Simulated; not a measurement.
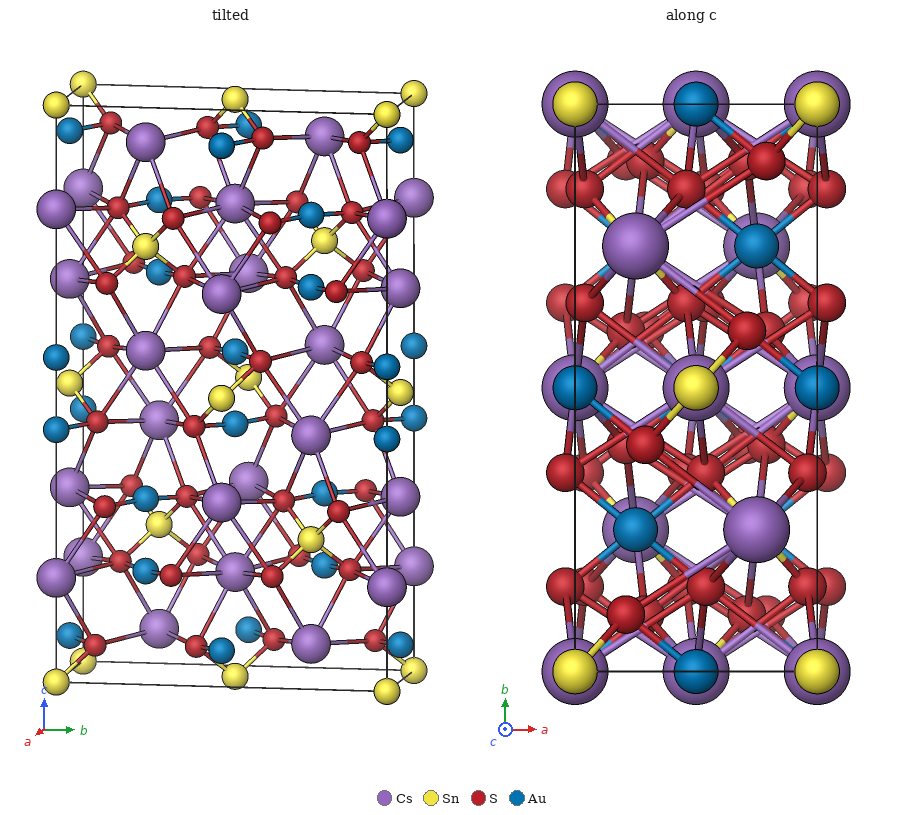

This ball-and-stick model is shown slightly off an axis and along the c axis. The conventional unit cell is drawn as a box.

Cs2SnAu2S4, space group Fddd (No. 70), a = 6.185 Å, b = 14.491 Å, c = 25.109 Å, α = 90.00°, β = 90.00°, γ = 90.00°. The structure was taken from a structure listed in the Materials Project. Earlier steps of the study may have refined or changed the cell and positions. It went into a calculation with the program.

This one geometry was computed with an electronic-structure code (DFT, plane waves, PAW) at five levels of theory: HSE06, PBE0, PBE, r2SCAN and PBE with spin-orbit coupling. It was relaxed beforehand with r2SCAN.

Question: How does the band gap change with the level of theory?

Answer: PBE with spin-orbit coupling: a gap of 1.92 eV, indirect; PBE: a gap of 2.06 eV, indirect; r2SCAN: a gap of 2.41 eV, indirect; HSE06: a gap of 3.08 eV, indirect; PBE0: a gap of 3.77 eV, indirect.

Question: Collect the results in a table.

Answer:
| level | cutoff (eV) | k-mesh of the run's cell | gap (eV) | pressure (GPa) |
| --- | --- | --- | --- | --- |
| HSE06 | 420 | 4×4×4 | 3.08 | 0.2 |
| PBE0 | 420 | 4×4×4 | 3.77 | 0.1 |
| PBE | 420 | 6×6×6 | 2.06 | 1.3 |
| r2SCAN | 500 | 6×6×6 | 2.41 | 0.0 |
| PBE with spin-orbit coupling | 420 | 6×6×6 | 1.92 | 1.2 |

Gaps are taken on the k-mesh, the band path or extra points of each run.

Timing: 5 timed runs behind this (inputs of 18 atoms) took 8 s to 6.4 min of wall time each (median 14 s), on one NVIDIA H100 GPU, with 4 threads of AMD EPYC 7R13 (Zen 3). For example: PBE band structure, 8 s; r2SCAN single point, 9.8 s; HSE06 single point, 5.3 min; PBE0 single point, 6.4 min. Each time covers all that its run computed. The hosts were shared, so the times are rough. The program was a development build.
